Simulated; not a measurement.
Take the following structure.

```
Ti O
1.0
     3.78710    0.00000    0.00000
     0.00000    3.78710    0.00000
     0.00000    0.00000    9.57384
Ti O
4 8
Cartesian
  0.0000 1.8936 2.3935
  1.8936 1.8936 4.7869
  1.8936 0.0000 7.1804
  0.0000 0.0000 0.0000
  0.0000 1.8936 4.3854
  1.8936 1.8936 2.7950
  1.8936 0.0000 5.1885
  0.0000 0.0000 1.9919
  1.8936 0.0000 9.1723
  0.0000 0.0000 7.5819
  0.0000 1.8936 0.4015
  1.8936 1.8936 6.7788
```

Say what kind of structure these coordinates give.

Answer. The formula is TiO₂. The structure has I4_1/amd (No. 141) symmetry and a body-centred tetragonal lattice. In terms of structure types, this is anatase. It has 12 atoms to the cell (4 Ti, 8 O). The polyhedra are TiO6 octahedra; they share corners and edges. About every Ti there are six O in a distorted octahedral arrangement at 1.94 to 1.99 Å. O is linked to three Ti at 1.94 to 1.99 Å. Some metal-metal contacts may not be counted. The bonds build a three-dimensional framework.

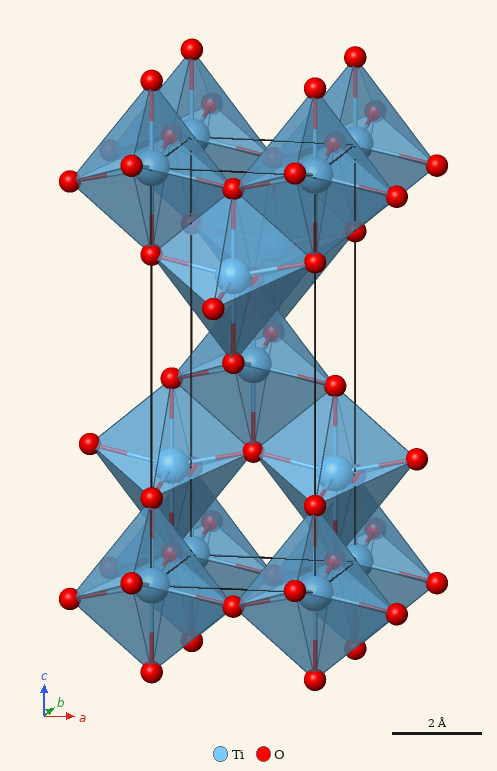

Crystal structure, polyhedral style, seen slightly off an axis. One conventional unit cell is framed, with atoms on its boundary repeated. A few atoms beyond the faces are included. Colours: titanium blue, oxygen red.

It goes back to a structure listed in the Materials Project. The final geometry of a relaxation with DFT PBE+D3(BJ), scalar-relativistic, plane waves, PAW is shown.

Cost: the PBE+D3(BJ) cell relaxation behind this (6 atoms in its input) took 2.2 min of wall time on one thread of AMD EPYC (Zen 3), with a peak memory of 0.5 GiB. Launch command: `dft run input.yaml --threads 1 --pin off --max-ram 2560MiB --backend cpu --events-out ev --progress --plain --runs-dir out`. The host was shared, so the time is rough. The program was a development build.
